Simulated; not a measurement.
System: wurtzite CuCl, space group P6_3mc, 4 atoms in the cell; a = 3.910 Å, c = 6.420 Å (hexagonal axes). The screening parameter of a hybrid of HSE form with 25 % short-range exact exchange is varied; a larger ω cuts the exact exchange off at shorter range. Method: built-in PAW, no spin polarisation, no spin-orbit coupling, 4×4×2 k mesh, 420 eV cutoff, Fermi-Dirac smearing of 0.05 eV.

At ω = 0.2 Å⁻¹ the lowest conduction levels at the points plotted lie 2.33 eV (Γ), 3.97 eV (A), 5.15 eV (L) and 5.23 eV (M) above the valence top at Γ.

How does each level move from ω = 0.1 Å⁻¹ to ω = 0.3 Å⁻¹?

Γ falls by 0.60 eV, A falls by 0.63 eV, L falls by 0.63 eV and M falls by 0.65 eV. The lowest is the one at Γ, over the whole range, so among these points the gap stays direct.

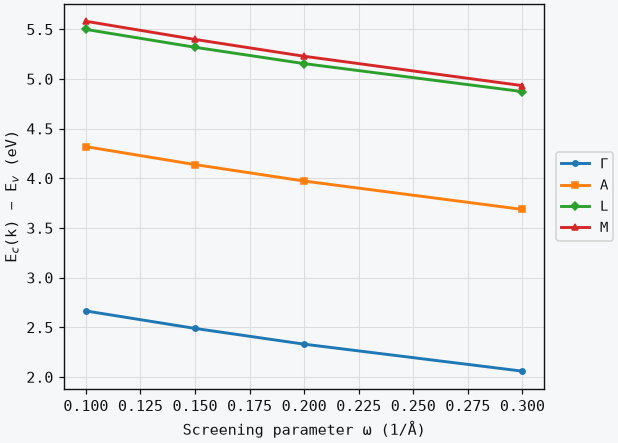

Lowest conduction level at each named k point, counted from the valence-band top at Γ.

| screening | Γ (eV) | A (eV) | L (eV) | M (eV) |
| --- | --- | --- | --- | --- |
| ω = 0.1 Å⁻¹ | 2.66 | 4.32 | 5.50 | 5.58 |
| ω = 0.15 Å⁻¹ | 2.49 | 4.14 | 5.32 | 5.40 |
| ω = 0.2 Å⁻¹ | 2.33 | 3.97 | 5.15 | 5.23 |
| ω = 0.3 Å⁻¹ | 2.06 | 3.69 | 4.87 | 4.93 |

The k mesh is coarse, so the values aren't converged, least of all with exact exchange. The PAW data sets were made with another functional. The usual form of CuCl is zincblende.

Cost: 4 timed runs behind this (inputs of 4 atoms) took 16 s of wall time each, on 2 threads of Arm Neoverse V2. Launch command: `dft run input.yaml --threads 2 --pin off --max-ram 5632MiB --backend cpu --events-out ev --progress --plain --runs-dir out`. The hosts were shared with other jobs. The program was a development build.
